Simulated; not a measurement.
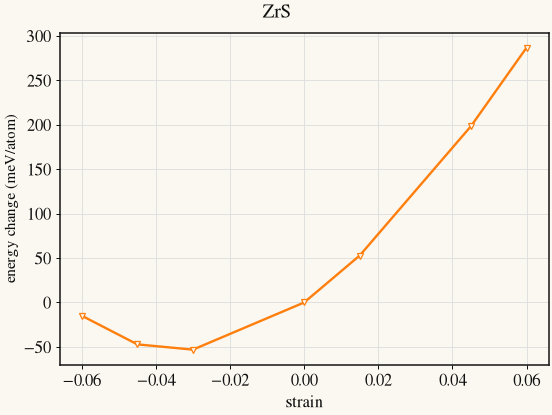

Plotted: energy change against strain for ZrS, space group P4/nmm (No. 129).

Starting cell:
```xyz
4
Lattice="3.5500 0.0000 0.0000 0.0000 3.5500 0.0000 0.0000 0.0000 6.3100" Properties=species:S:1:pos:R:3 pbc="T T T"
Zr    0.0000    1.7750    1.1989
Zr    1.7750    0.0000    5.1111
S     0.0000    1.7750    4.3539
S     1.7750    0.0000    1.9561
```

Method: homogeneous strain of a crystal along one Voigt pattern with engineering shear, fractional coordinates fixed, by plane-wave density functional theory with PAW datasets, free energies less that of the undisturbed cell, pressure positive in compression; scalar-relativistic. Level: LDA, no spin polarisation.

wave cutoff 420 eV; k mesh 14×14×8; occupations Gaussian; smearing width 0.15 eV; k shift (0, 0, 0) (mesh steps); start as given; strain pattern (1, 1, 0, 0, 0, 0) (xx yy zz yz xz xy with engineering shear).

From this curve and the settings, what does the calculation give for the tensile stress summed over the strain pattern and pressure at the same points?

The tensile stress summed over the strain pattern rises from −26.7 GPa at strain −0.060 to 46.9 GPa at 0.060, and changes sign near −0.034. The pressure falls from 6.3 GPa at strain −0.060 to −21.8 GPa at 0.060, and changes sign near −0.044.

| strain | tensile stress summed over the strain pattern (GPa) | pressure (GPa) |
| --- | --- | --- |
| −0.060 | −26.7 | 6.3 |
| −0.045 | −10.4 | 0.2 |
| −0.030 | 3.3 | −5.0 |
| 0.000 | 24.2 | −12.9 |
| 0.015 | 31.9 | −15.8 |
| 0.045 | 43.1 | −20.2 |
| 0.060 | 46.9 | −21.8 |

Limits of the calculation: reference crystal is not relaxed.

Time and hardware: 7 of the runs behind this (LDA single point; inputs of 4 atoms) needed 4 to 5.2 s of wall time each (median 4.5 s), on one thread (processor not recorded). The program was a development build.
